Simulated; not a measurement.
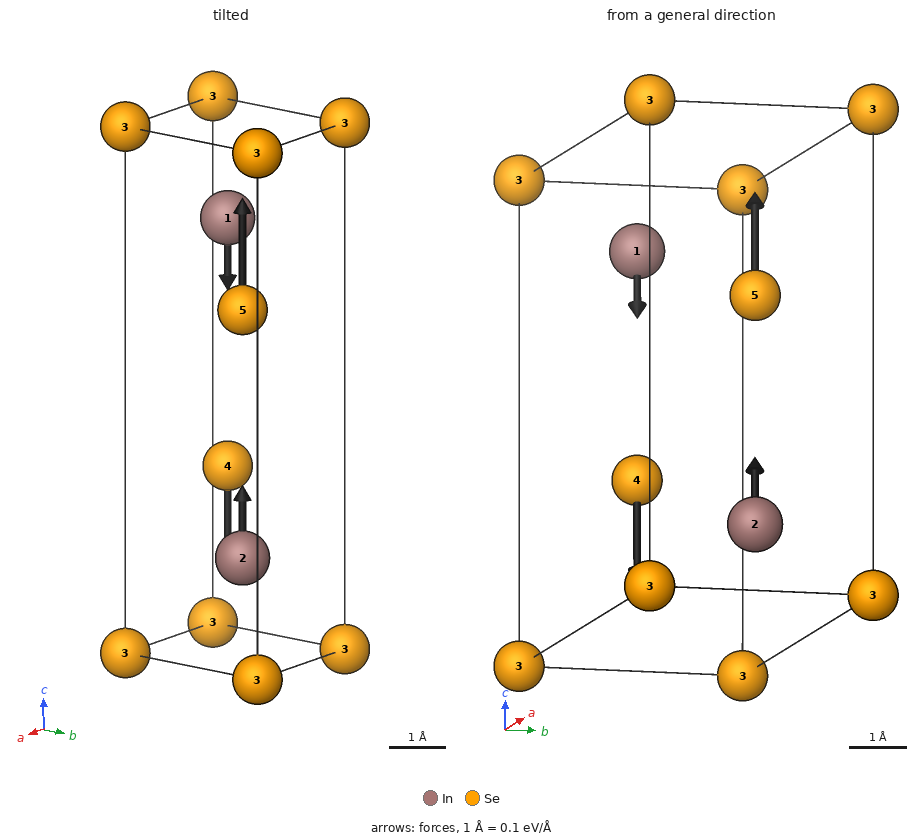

Shown here is a spheres-only view of the crystal, taken slightly off an axis and from a general direction. The simulation cell is outlined; an atom on or near a face, edge or corner is repeated at each equivalent position. The arrows are the computed forces on the atoms.

System: In2Se3. Level of theory and settings: DFT, HSE06, plane waves, PAW, 420 eV cutoff, k-points on a 6×6×2 grid, Fermi-Dirac smearing of 0.02 eV, no spin polarisation.

**Has this structure been optimised to equilibrium?**

No. The atoms still feel forces of up to about 0.16 eV/Å, above a usual threshold of 0.01 to 0.03 eV/Å.

**Find the atom with the largest force.**

Se4 and Se5, about 0.16 eV/Å.

The structure was taken from a structure listed in the Materials Project. Earlier steps of the study may have refined or changed the cell and positions. It was run through an electronic-structure code as a DFT input.

Cost: the HSE06 single point behind this (5 atoms in its input) took 4.1 min on 4 threads of Arm Neoverse V1, with a peak memory of 4 GiB. The host was shared, so the time is rough. The program was a development build.
